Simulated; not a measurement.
# SiNi (Pmmn): notebook

One crystal, SiNi, is run at these levels: PBE, r2SCAN+D3(BJ); tasks: single point, relaxation of cell and atoms.

Program: an electronic-structure code. These are calculated values, not measurements. Logs are shortened: lines on timing, memory, paths and dates and some standing lists are left out, and cuts for length are marked.

## Step 1: Starting point

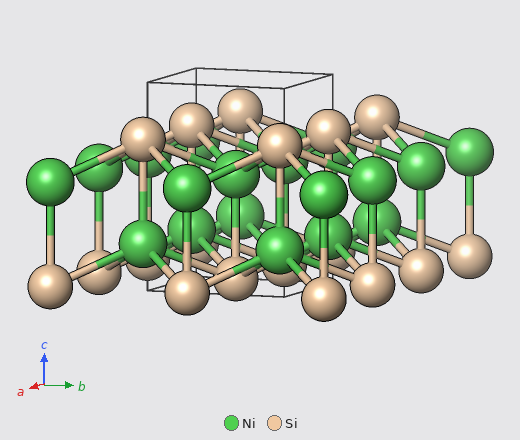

The structure, seen slightly off an axis (nickel green, silicon light orange).

The cell is a database's computed one.

## Step 2: Single point, PBE, collinear spin, ferromagnetic start

File input.yaml:

```yaml
crystal:
  lattice:
    - [2.94277066, 0.0, 0.0]
    - [0.0, 3.28032554, 0.0]
    - [0.0, 0.0, 4.67744676]
  atoms:
    - { symbol: Ni, position: [0.5, 0.5, 0.34249559], spin: 1.0 }
    - { symbol: Ni, position: [0.0, 0.0, 0.65750441], spin: 1.0 }
    - { symbol: Si, position: [0.5, 0.5, 0.84314316] }
    - { symbol: Si, position: [0.0, 0.0, 0.15685684] }
hamiltonian:
  xc: pbe
  pseudopotentials: { kind: paw }
magnetization:
  spin_polarized: true
kpoints:
  mp_grid: { grid: [9, 8, 6] }
scf:
  occupations: { method: fermi_dirac, width: 0.05 }
basis:
  ecutwfc: "500 eV"
output:
  forces: true
  stress: true
  eigenvalues: true
```

Potentials or basis: built-in PAW.

Command:

```bash
> dft run input.yaml --threads 2 --pin off --max-ram 5632MiB --backend cpu --events-out ev --progress --plain --runs-dir out
```

Output:

```text
Warning: RAYON_NUM_THREADS=2 ignored (pool sized by the plan → 2); use --threads N
Engine: dft, aarch64-unknown-linux-gnu
Pseudopotentials: kind: paw
Pseudopotential: Ni, paw, valence charge 18, recommended cutoff 420 eV (normal), Ni.paw
Pseudopotential: Si, paw, valence charge 4, recommended cutoff 420 eV (normal), Si.paw
Functional definition: PBE
  parameter kappa = 0.804
  parameter beta = 0.06672455060314922
  exchange = pbe_x(kappa = kappa, mu = beta*pi^2/3)
  correlation = pbe_c(beta = beta)
Crystal: 4 atoms, lattice volume = 45.153 Å³
Basis set: ecut = 500 eV, 1133 PW (Γ), exchange–correlation on 48×48×72 points (8 copies of the dense FFT grid, shifted against one another)
Bands: 28, of which v1, the nominal top of the filled ones, is band 22 counted from 1 (21 counted from 0)
Symmetry: 8 space group operations
Space group: Pmmn (ITA 59), of the structure as read, at distance tolerance 3.6e-5 Å
Magnetic group: BNS 59.405 (UNI 503), of the structure as read, at distance tolerance 3.6e-5 Å
k-points: 100 of 432
Non-local potential: Ni, projectors of the file, l = 0: 3, l = 1: 2, l = 2: 3, l = 3: 1
Non-local potential: Si, projectors of the file, l = 0: 2, l = 1: 2, l = 2: 2
PAW form: soft (Blöchl's): semilocal exchange-correlation on the pseudo side does not see the compensation charge
PAW one-centre angular grid: Ni, 590 points (default); XC on 64 Gauss nodes
PAW one-centre angular grid: Si, 110 points (default); XC on 64 Gauss nodes
Initial density: superposition of atomic densities (chi_scale 0.1, normalization cell)
Starting moments: Σ|m| = 2 μB on 2 of 4 sites
Initial wavefunctions: pseudopotential atomic-orbital guess
Functional: x = pbe(κ = 0.804, μ = 0.2195149727645171), c = pbe(β = 0.06672455060314922)
SCF iter   1: F=—  HF=-12950.351370 eV  |F-HF|=—  |Δ(HF+E_count)|=         —  Δρ=1.22e-1 (↑1.22e-1 ↓6.44e-2)  dr2=1.54e0  dr2_m=3.33e0  M=0.079 μB ∫|m|=0.256 μB  β_m=0.30  ethr=3.10e-3  ⟨swp⟩=5.7  Hψ=22337  notcnv=0
Mixer restart at iter 1: flushing history
preconditioner: auto → Kerker (q_TF=auto, 2.717 Å⁻¹)  [metal: Δε(μ)=0.002 eV  Ē_g=7.829 eV  σ=0.050 eV  W_gap=0.01  n_scr=16 (ndim 8)  ℏωp=29.2 eV  f_vac=0.000  D(μ)=0.89/eV (n_scr^D=2)]
spin=Collinear: Kerker preconditioning applied to the charge; magnetization (m = ρ↑ − ρ↓) channel mixes plain (no charge-response kernel on spin).
SCF iter   2: F=—  HF=-12949.918110 eV  |F-HF|=—  |Δ(HF+E_count)|=   4.33e-1  Δρ=8.38e-2 (↑5.10e-2 ↓8.38e-2)  dr2=7.41e-1  dr2_m=1.76e0  M=0.070 μB ∫|m|=0.190 μB  β_m=0.49  ethr=3.10e-3  ⟨swp⟩=2.6  Hψ=10272  notcnv=0  defer=158
SCF iter   3: F=—  HF=-12951.774897 eV  |F-HF|=—  |Δ(HF+E_count)|=    1.86e0  Δρ=4.86e-2 (↑2.92e-2 ↓4.86e-2)  dr2=4.58e-1  dr2_m=5.78e-1  M=0.034 μB ∫|m|=0.118 μB  β_m=0.74  ethr=1.68e-3  ⟨swp⟩=2.9  Hψ=9442  notcnv=0  defer=157
SCF iter   4: F=—  HF=-12952.998205 eV  |F-HF|=—  |Δ(HF+E_count)|=    1.22e0  Δρ=2.58e-2 (↑2.30e-2 ↓2.58e-2)  dr2=9.65e-1  dr2_m=8.96e-4  M=0.001 μB ∫|m|=0.016 μB  β_m=0.73  ethr=1.04e-3  ⟨swp⟩=2.7  Hψ=9524  notcnv=0  defer=193
SCF iter   5: F=—  HF=-12952.848381 eV  |F-HF|=—  |Δ(HF+E_count)|=   1.50e-1  Δρ=6.06e-3 (↑6.06e-3 ↓5.85e-3)  dr2=2.95e-2  dr2_m=1.14e-5  M=-0.000 μB ∫|m|=0.004 μB  β_m=0.87  ethr=1.04e-3  ⟨swp⟩=3.0  Hψ=9600  notcnv=0  defer=193
SCF iter   6: F=—  HF=-12952.856042 eV  |F-HF|=—  |Δ(HF+E_count)|=   7.66e-3  Δρ=1.52e-3 (↑1.19e-3 ↓1.52e-3)  dr2=3.38e-3  dr2_m=1.69e-5  M=0.000 μB ∫|m|=0.001 μB  β_m=0.85  ethr=6.71e-5  ⟨swp⟩=2.1  Hψ=10499  notcnv=0  defer=190
SCF iter   7: F=—  HF=-12952.855373 eV  |F-HF|=—  |Δ(HF+E_count)|=   6.69e-4  Δρ=1.53e-4 (↑1.37e-4 ↓1.53e-4)  dr2=5.26e-5  dr2_m=2.58e-7  M=0.000 μB ∫|m|=0.000 μB  β_m=0.93  ethr=7.68e-6  ⟨swp⟩=1.8  Hψ=7808  notcnv=0  defer=190
SCF iter   8: F=—  HF=-12952.855395 eV  |F-HF|=—  |Δ(HF+E_count)|=   2.21e-5  Δρ=5.60e-5 (↑5.60e-5 ↓5.03e-5)  dr2=4.44e-6  dr2_m=1.31e-8  M=0.000 μB ∫|m|=0.000 μB  β_m=0.96  ethr=1.20e-7  ⟨swp⟩=2.2  Hψ=8991  notcnv=0  defer=190
SCF iter   9: F=—  HF=-12952.855397 eV  |F-HF|=—  |Δ(HF+E_count)|=   1.40e-6  Δρ=8.57e-6 (↑8.01e-6 ↓8.57e-6)  dr2=1.57e-7  dr2_m=3.70e-10  M=0.000 μB ∫|m|=0.000 μB  β_m=0.96  ethr=1.01e-8  ⟨swp⟩=2.0  Hψ=8080  notcnv=0  defer=190
SCF iter  10: F=—  HF=-12952.855397 eV  |F-HF|=—  |Δ(HF+E_count)|=   2.35e-8  Δρ=1.02e-5 (↑1.02e-5 ↓1.02e-5)  dr2=1.61e-7  dr2_m=3.34e-12  M=-0.000 μB ∫|m|=0.000 μB  β_m=0.96  ethr=3.56e-10  ⟨swp⟩=2.1  Hψ=9534  notcnv=0  defer=190
SCF iter  11: F=—  HF=-12952.855397 eV  |F-HF|=—  |Δ(HF+E_count)|=   1.02e-8  Δρ=4.77e-6 (↑4.77e-6 ↓4.74e-6)  dr2=3.29e-8  dr2_m=6.01e-13  M=-0.000 μB ∫|m|=0.000 μB  β_m=0.86  ethr=3.56e-10  ⟨swp⟩=1.0  Hψ=5600  notcnv=0  defer=190
SCF iter  12: F=-12952.855397 eV  HF=-12952.855397 eV  |F-HF|=7.13e-10  |Δ(HF+E_count)|=   3.10e-9  Δρ=7.60e-7 (↑6.70e-7 ↓7.60e-7)  dr2=7.65e-10  dr2_m=9.72e-13  M=-0.000 μB ∫|m|=0.000 μB  ethr=7.47e-11  ⟨swp⟩=6.6  Hψ=22182  notcnv=0
SCF 1 converged in 12 iterations: F = -12952.855397 eV  dr2 = 7.65e-10
WARN: the starting moments were not kept: the SCF closed with an absolute magnetisation of 8.7e-7 μB, where they sum to 2 μB in size (2 sites). That is at most 0.1 of that sum. Measured as dr2_m measures the in/out step, that magnetisation stands 4.6e-13 eV from none, at or under the dr2_threshold of 1.0e-7 eV: it is no larger than a step whose dr2_m would equal this threshold. The system may hold no moment; this SCF shows only that its start led to no more than that. To try another start: raise the starting moments (crystal.atoms[].spin, magnetization.per_species, magnetization.initial_magnetization, or on a non-collinear deck that types none of these the spinor_matrix: blocks that start its atoms; where the total moment is fixed, keep their sum and leave initial_magnetization as it is; typed ones take the place of any that the run laid by itself, positive ones on a crystal's lanthanoids without a Hubbard term where scf.initial_density.shell_occupations: [] is typed) or, if the notice of its spin-set hold's release reads "site moments contracting" or "site moments show no strong build", lengthen the hold (scf.mixing.spin_hold: { on: { confirm: 4 } }). Each may lead to a state that holds a moment. A second SCF, from the converged charge density, with the starting moments and any scf.initial_density.shell_occupations laid on it anew, would have followed, and was not run: the deck does not ask for one (magnetization.retry_lost_moments is false, the default). To let it run, set magnetization.retry_lost_moments: true and run the deck again, where that key's refused combinations let it; where memory then withholds it, that run's warning says so.
SCF converged after 12 iterations
Magnetization: -0.0000 μB (22.0000 up, 22.0000 down)
Absolute magnetization: 0.0000 μB (∫|ρ↑−ρ↓|, with the PAW one-centre terms)
Spin contamination: 0.0000 ħ² per cell (⟨S²⟩ above its minimum at these occupations)
Per-site moments (μB) at R_I (Å): [(-2.1100454128930586e-7, 0.963473942393171), (-2.110045415512296e-7, 0.9634739423931709), (-7.592769600592944e-9, 0.963473942393171), (-7.5927692789158e-9, 0.9634739423931709)]
Free energy (F): -12952.855397 eV
Harris-Foulkes:  -12952.855397 eV  (|F-HF|=7.13e-10)
Internal energy: -12952.847226 eV  (E = F + TS)
E sigma→0 (E₀):  -12952.851311 eV
Entropy (-TS):   -0.008171 eV (-2.043 meV/atom)
Fermi energy:    16.362598 eV
--- Per-component energies (eV) ---
  E_band       = -590.076932
  E_kinetic    = 659.609500
  E_local      = -8861.412280  (includes V_loc(G=0)·N_el)
  E_nonlocal   = 1322.151441
  E_hartree    = 3835.406056
  E_xc         = -286.019043
  E_vxc        = -320.422821  (∫ρ·V_xc dr)
  E_paw        = -4287.528793  (= ΣΔE_a)
  E_vpaw       = -1060.818788  (= ΣTr[D̂ρ^β])
  E_aug_tail   = 0.000506  (compensation charges beyond the density's cutoff)
  E_ewald      = -5335.054613
  E_smearing   = -0.008171  (= −TS)
  E_closure    = 0.000000  (closes the sum)
  Σ components = -12952.855397   (vs F -12952.855397, Δ=0.00e0)
--- Forces (eV/Å), atoms counted from 1 ---
  atom   1  Ni     0.00000000     0.00000000     0.05397443
  atom   2  Ni     0.00000000     0.00000000    -0.05397443
  atom   3  Si     0.00000000     0.00000000     0.02216187
  atom   4  Si     0.00000000     0.00000000    -0.02216187
  max |Σ_I F_I| component: 3.47e-18 eV/Å
--- Stress (GPa, compression-positive) ---
        6.623155       0.000000       0.000000
        0.000000       7.056602       0.000000
        0.000000       0.000000       6.449495
  P = ⅓ Tr σ = 6.7098 GPa (67.098 kbar)
--- Band table (eV; the first three rows and the last of 200) ---
  k-point 0 ↑: bands = ["-87.6863", "-87.6768", "-48.2141", "-48.1854", "-48.0960", "-48.0575", "-47.9992", "-47.9701", "2.1702", "7.9950", "9.6193", "12.0209", "12.5322", "13.3440", "13.4552", "13.5159", "13.5907", "13.6371", "14.0141", "14.3249", "14.3366", "14.9728", "17.5880", "19.0929", "21.5304", "21.9007", "23.6286", "24.0762"]
  k-point 1 ↑: bands = ["-87.6862", "-87.6768", "-48.2140", "-48.1856", "-48.0960", "-48.0575", "-47.9992", "-47.9701", "2.3187", "7.1609", "10.1259", "12.0818", "12.4794", "13.3556", "13.4660", "13.4798", "13.5215", "13.6252", "13.9226", "14.3130", "14.8942", "15.4211", "17.8882", "19.0029", "20.6371", "21.8439", "22.9335", "23.1911"]
  k-point 2 ↑: bands = ["-87.6862", "-87.6767", "-48.2138", "-48.1860", "-48.0960", "-48.0576", "-47.9991", "-47.9701", "2.6967", "5.9864", "10.6093", "12.2094", "12.3696", "13.3098", "13.3692", "13.3924", "13.4886", "13.6005", "13.7439", "14.2881", "16.4051", "16.6317", "18.6424", "18.8268", "19.1635", "21.5865", "21.6739", "21.7850"]
  k-point 99 ↓: bands = ["-87.6804", "-87.6804", "-48.1984", "-48.1984", "-48.0850", "-48.0850", "-47.9955", "-47.9955", "8.5813", "8.5813", "9.7120", "9.7120", "11.3764", "11.3764", "12.5997", "12.5997", "13.4338", "13.4338", "14.2235", "14.2235", "14.8584", "14.8584", "15.9989", "15.9989", "17.5809", "17.5809", "24.2715", "24.2715"]
```

Run time: 12 s. Hardware: 2 threads of Arm Neoverse V2, shared host; peak memory 0.54 GiB.

What came out:

| Item | Value |
| --- | --- |
| Free energy | -12952.8554 eV |
| Pressure | 6.7 GPa |
| Largest force | 0.054 eV/Å |
| Band gap on the k mesh | none (metal or under the smearing width) |
| Net moment | 0.00 μB per cell |
| Absolute moment | 0.00 μB per cell |

Forces in eV/Å, atoms in the order of the input:
```
Ni   0.000  0.000  0.054
Ni   0.000  0.000 -0.054
Si   0.000  0.000  0.022
Si   0.000  0.000 -0.022
```

Stress tensor (GPa, compression positive):
```
6.62 0.00 0.00
0.00 7.06 0.00
0.00 0.00 6.45
```

Caveat: the starting moments weren't kept.

## Step 3: Relaxation of cell and atoms, r2SCAN+D3(BJ), collinear spin, ferromagnetic start

Changes to input.yaml since step 2:

```diff
@@ -11,4 +11,5 @@
 hamiltonian:
-  xc: pbe
+  xc: r2scan
   pseudopotentials: { kind: paw }
+  dispersion: d3bj
 magnetization:
@@ -19,4 +20,2 @@
   occupations: { method: fermi_dirac, width: 0.05 }
-basis:
-  ecutwfc: "500 eV"
 output:
@@ -25 +24,5 @@
   eigenvalues: true
+relax:
+  f_tol: 0.01
+  max_steps: 40
+  cell: { stress_tol: 0.05 }
```

Potentials or basis: built-in PAW.

Command:

```bash
> dft run input.yaml --threads 2 --pin off --max-ram 5632MiB --backend cpu --events-out ev --progress --plain --runs-dir out
```

Output:

```text
Warning: the engine holds no damping parameters fitted to this dispersion correction and functional, so the run takes those fitted to r2scan beside the three-body term, which d3bj leaves out (hamiltonian.dispersion, under Limitations)
Warning: RAYON_NUM_THREADS=2 ignored (pool sized by the plan → 2); use --threads N
[... 2 set-up lines as earlier in the session ...]
Pseudopotential: Ni, paw, valence charge 18, recommended cutoff 500 eV (meta_gga), Ni.paw
Pseudopotential: Si, paw, valence charge 4, recommended cutoff 500 eV (meta_gga), Si.paw
Functional definition: r2SCAN
  parameter k0 = 0.174
  parameter k1 = 0.065
  parameter a1 = 4.9479
  exchange = r2scan_x(k0 = k0, k1 = k1, a1 = a1)
  correlation = r2scan_c
Crystal: 4 atoms, lattice volume = 45.153 Å³
Basis set: ecut = 500 eV, 1133 PW (Γ), exchange–correlation on 96×96×144 points (64 copies of the dense FFT grid, shifted against one another)
Bands: 28, of which v1, the nominal top of the filled ones, is band 22 counted from 1 (21 counted from 0)
[... 2 set-up lines as earlier in the session ...]
Magnetic group: BNS 59.405 (UNI 503), of the structure as read, at distance tolerance 3.6e-5 Å
k-points: 100 of 432
[... 3 set-up lines as earlier in the session ...]
PAW frozen core: Ni, regenerated for the run's functional (the file was generated under x = pbe(κ = 0.804, μ = 0.2195149727645171), c = pbe(β = 0.06672455060314922))
PAW frozen core: Si, regenerated for the run's functional (the file was generated under x = pbe(κ = 0.804, μ = 0.2195149727645171), c = pbe(β = 0.06672455060314922))
PAW one-centre angular grid: Ni, 590 points (default); XC on 160 Gauss nodes
PAW one-centre angular grid: Si, 302 points (default); XC on 160 Gauss nodes
[... 1 set-up line as earlier in the session ...]
Starting moments: Σ|m| = 2 μB on 2 of 4 sites
[... 1 set-up line as earlier in the session ...]
Functional: x = r2scan, c = r2scan; τ floored in thin density (d = 2e-4 eV/Å³)
iter 1 solved again at ethr=1.80e-3 eV; its pass at ethr=3.10e-3 eV (dr2=7.92e-1 eV) is discarded
SCF iter   1: F=—  HF=-12967.499168 eV  |F-HF|=—  |Δ(HF+E_count)|=         —  Δρ=6.09e-2 (↑6.09e-2 ↓4.28e-2)  dr2=6.38e-1  dr2_τ=2.61e-2  dr2_m=9.09e-1  M=0.593 μB ∫|m|=1.253 μB  β_m=0.43  ethr=1.80e-3  ⟨swp⟩=3.0  Hψ=34659  notcnv=0
Mixer restart at iter 1: flushing history
[... 128 lines left out ...]
Fermi energy:    16.575746 eV
--- Per-component energies (eV) ---
  E_band       = -630.199265
  E_kinetic    = 660.352838
  E_local      = -8844.315080  (includes V_loc(G=0)·N_el)
  E_nonlocal   = 1329.090079
  E_hartree    = 3838.543850
  E_xc         = -266.588879
  E_vxc        = -343.647020  (∫ρ·V_xc dr)
  E_paw        = -4329.839751  (= ΣΔE_a)
  E_vpaw       = -1131.246927  (= ΣTr[D̂ρ^β])
  E_aug_tail   = 0.000498  (compensation charges beyond the density's cutoff)
  E_vtau       = 22.478104  (kinetic-family band-sum trace: ∫τ·v_τ [+ j·A + Jᵃ·Aᵃ] dr)
  E_ewald      = -5356.854218
  E_disp       = -0.951650  (pairwise vdW)
  E_core_change = -0.753003  (= ΣΔE_core)
  E_smearing   = -0.007557  (= −TS)
  E_closure    = 0.000000  (closes the sum)
  Σ components = -12971.322872   (vs F -12971.322872, Δ=0.00e0)
--- Forces (eV/Å), atoms counted from 1 ---
  atom   1  Ni     0.00000000     0.00000000    -0.00029879
  atom   2  Ni     0.00000000     0.00000000     0.00029879
  atom   3  Si     0.00000000     0.00000000    -0.00068439
  atom   4  Si     0.00000000     0.00000000     0.00068439
  max |Σ_I F_I| component: 1.08e-19 eV/Å
--- Stress (GPa, compression-positive) ---
       -0.023719       0.000000       0.000000
        0.000000      -0.006065       0.000000
        0.000000       0.000000      -0.005736
  P = ⅓ Tr σ = -0.0118 GPa (-0.118 kbar)
--- Band table (eV; the first three rows and the last of 200) ---
  k-point 0 ↑: bands = ["-91.1950", "-91.1842", "-50.2474", "-50.2161", "-50.1345", "-50.0905", "-50.0296", "-49.9971", "1.4837", "7.7411", "9.4149", "11.9236", "12.4565", "13.3960", "13.5120", "13.5543", "13.5742", "13.6530", "14.0718", "14.4217", "14.4917", "14.9637", "18.0030", "19.4998", "22.0653", "22.6189", "24.5672", "24.6795"]
  k-point 1 ↑: bands = ["-91.1950", "-91.1842", "-50.2473", "-50.2164", "-50.1345", "-50.0905", "-50.0295", "-49.9971", "1.6409", "6.8453", "9.9474", "11.9903", "12.3838", "13.4061", "13.4975", "13.5037", "13.5660", "13.6398", "13.9805", "14.4788", "15.0147", "15.4469", "18.3198", "19.4164", "21.0550", "22.5505", "23.7746", "23.8880"]
  k-point 2 ↑: bands = ["-91.1949", "-91.1841", "-50.2471", "-50.2168", "-50.1344", "-50.0905", "-50.0295", "-49.9971", "2.0399", "5.5937", "10.4412", "12.1277", "12.2410", "13.3390", "13.3404", "13.4386", "13.5905", "13.6351", "13.8032", "14.4519", "16.5024", "16.8730", "19.1198", "19.2512", "19.4486", "22.0963", "22.3898", "22.5576"]
  k-point 99 ↓: bands = ["-91.1882", "-91.1882", "-50.2302", "-50.2302", "-50.1219", "-50.1219", "-50.0259", "-50.0259", "8.3561", "8.3561", "9.5005", "9.5005", "11.2523", "11.2523", "12.6099", "12.6099", "13.4275", "13.4275", "14.2296", "14.2296", "14.9790", "14.9790", "16.1717", "16.1717", "17.9479", "17.9479", "24.9471", "24.9471"]
--- Relaxed structure (5 steps of the walk, 5 accepted, 1 SCFs on fresh bases) ---
  F+E_penalty+E_count = -12971.32287167 eV   max|allowed force component| = 6.844e-4 eV/Å   (the final SCF, on the basis selected at the relaxed cell)
  cell:  # Å, volume = 44.4962 Å³
    - [2.918989737666589, 0.0, 0.0]
    - [0.0, 3.280866319029281, 0.0]
    - [0.0, 0.0, 4.646238406843498]
  atoms:
    - { symbol: Ni, position: [0.49999999999999994, 0.49999999999999994, 0.343712069404243] }
    - { symbol: Ni, position: [0.0, 1.4333874324220727e-38, 0.656287930595757] }
    - { symbol: Si, position: [0.49999999999999994, 0.49999999999999994, 0.8436601140373005] }
    - { symbol: Si, position: [0.0, -4.3001622972662175e-38, 0.15633988596269935] }
```

Run time: 2.2 min. Hardware: 2 threads of Arm Neoverse V2, shared host; peak memory 0.62 GiB.

Results:

```yaml
Free_energy: -12971.3229 eV
Relaxed_volume: 11.12 Å³/atom
Relaxed_cell: a = 2.919 Å, b = 3.281 Å, c = 4.646 Å, α = 90.00°, β = 90.00°, γ = 90.00°
Space_group_after_relaxing: Pmmn (No. 59)
Energy_gained_by_relaxing: 1.7 meV/atom
Ionic_steps: 6
Pressure_after_relaxing: 0.0 GPa
Band_gap_on_the_k_mesh: none (metal or under the smearing width)
Net_moment: 0.00 μB per cell
Absolute_moment: 0.00 μB per cell
```

The path:
```csv
step,energy change (eV),largest force (eV/Å),volume (Å³)
1,0.0000,0.0205,45.15
2,-0.0054,0.0198,44.78
3,-0.0071,0.0124,44.47
4,-0.0071,0.0050,44.49
5,-0.0071,0.0007,44.50
6,-0.0067,0.0007,44.50
```

Final structure:
```
Ni Si
1.0
     2.91899    0.00000    0.00000
     0.00000    3.28087    0.00000
     0.00000    0.00000    4.64624
Ni Si
2 2
Direct
  0.50000 0.50000 0.34371
  0.00000 0.00000 0.65629
  0.50000 0.50000 0.84366
  0.00000 0.00000 0.15634
```

Levels at points of the mesh, in eV from the Fermi level:
Spin up:
| k point | band 19 | band 20 | band 21 | band 22 | band 23 | band 24 | band 25 | band 26 |
| --- | --- | --- | --- | --- | --- | --- | --- | --- |
| (0.00, 0.00, 0.00) | -2.50 | -2.15 | -2.08 | -1.61 | 1.43 | 2.92 | 5.49 | 6.04 |
| (0.00, 0.00, -0.50) | -2.87 | -2.14 | 1.09 | 1.52 | 2.15 | 2.60 | 3.21 | 3.82 |
| (0.00, -0.50, 0.00) | -2.44 | -2.44 | -2.39 | -2.39 | 1.28 | 1.28 | 5.41 | 5.41 |
| (0.00, -0.50, -0.50) | -2.27 | -2.27 | -2.15 | -2.15 | 5.53 | 5.53 | 5.88 | 5.88 |
Spin down:
```csv
k point,band 19,band 20,band 21,band 22,band 23,band 24,band 25,band 26
"(0.00, 0.00, 0.00)",-2.50,-2.15,-2.08,-1.61,1.43,2.92,5.49,6.04
"(0.00, 0.00, -0.50)",-2.87,-2.14,1.09,1.52,2.15,2.60,3.21,3.82
"(0.00, -0.50, 0.00)",-2.44,-2.44,-2.39,-2.39,1.28,1.28,5.41,5.41
"(0.00, -0.50, -0.50)",-2.27,-2.27,-2.15,-2.15,5.53,5.53,5.88,5.88
```

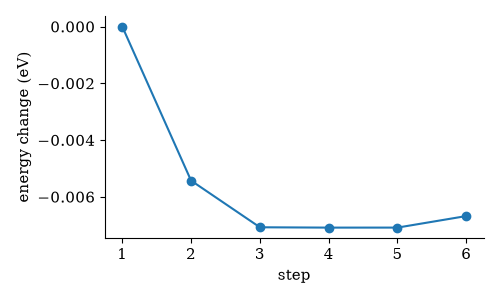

Energy along the run.

Caveat: the magnetic or orbital state may not be the lowest; the plane-wave basis is chosen anew once the cell has moved, so the energies of steps on either side of that aren't comparable; the dispersion damping was fitted for another functional or another form of the correction; the starting moments weren't kept. Zero-point motion and thermal expansion aren't in these numbers.
